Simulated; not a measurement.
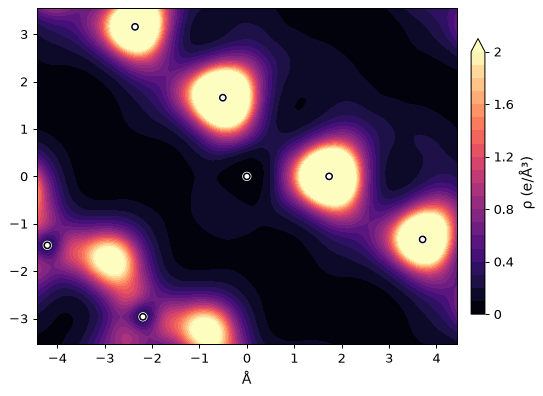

A point defect in BN, in a 48-site supercell (relaxed): valence pseudo-density, on a plane through the defect site (centre) and two of its neighbours; periodic copies of the defect may show near the edges. Circles mark nuclei.

Host space group P1; k mesh 2×2×2, Gaussian smearing of 0.05 eV; spin-polarised. The whole host distorts in the relaxation (its database cell isn't a minimum at this level), so more than the defect changes. The host cell comes from a database of computed structures, not from a measurement. Periodic copies of the defect are only 7.4 Å apart, so its states may overlap. The defect started at one place with small seeded moments; other sites and spin states weren't tried.

Computed with an electronic-structure code, DFT PBE, scalar-relativistic, plane waves, PAW.

Question: Which defect is it: a nitrogen vacancy, Al on a boron site or interstitial Li?

Answer: Al on a boron site: the site holds an atom whose density differs from that of its host twins. Counted by group, the number of valence electrons is unchanged (the map also holds any semicore shells that the PAW files keep).

Time and hardware: 3 timed runs behind this (inputs of 48 atoms) took 5.2 s to 2.5 min of wall time each, on 4 threads of Arm Neoverse V2. Launch command: `dft run input.yaml --threads 4 --pin off --max-ram 10240MiB --backend cpu --events-out ev --progress --plain --runs-dir out`. The machines were shared with other jobs. The program was a development build.
